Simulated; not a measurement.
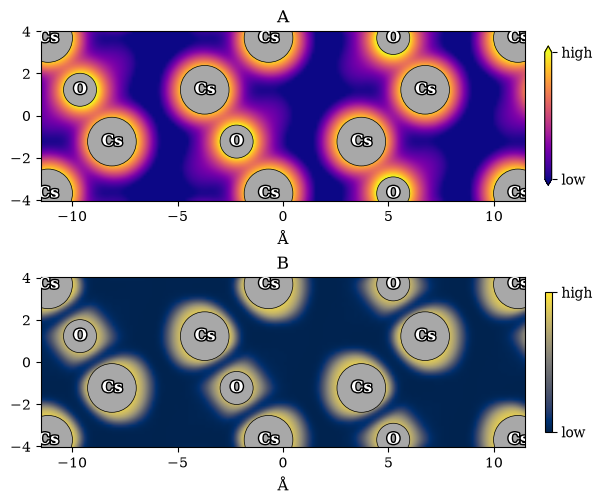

Cs₂O: 2 fields on the (110) plane of the conventional cell, with unlabelled colour scales. Grey discs cover the atomic cores.

Space group R-3m; started from the database_166 prototype, which need not be the ambient phase.

Computed with DFT PBE, scalar-relativistic, plane waves, PAW.

Question: Which field does each panel show? The fields are: electron localisation function and valence pseudo-density.

Answer: Panel A: valence pseudo-density. Panel B: electron localisation function. From the grid: Cs–O (2.88 Å): ρ at the midpoint is about 0.19 e/Å³; the ELF is about 0.15 at the midpoint (a closed-shell, largely ionic contact).

Timing: the PBE cell relaxation behind this (3 atoms in its input) needed 59 s of wall time on one thread of Arm Neoverse V1, with a peak memory of 0.6 GiB. The host was shared, and the program was a development build.
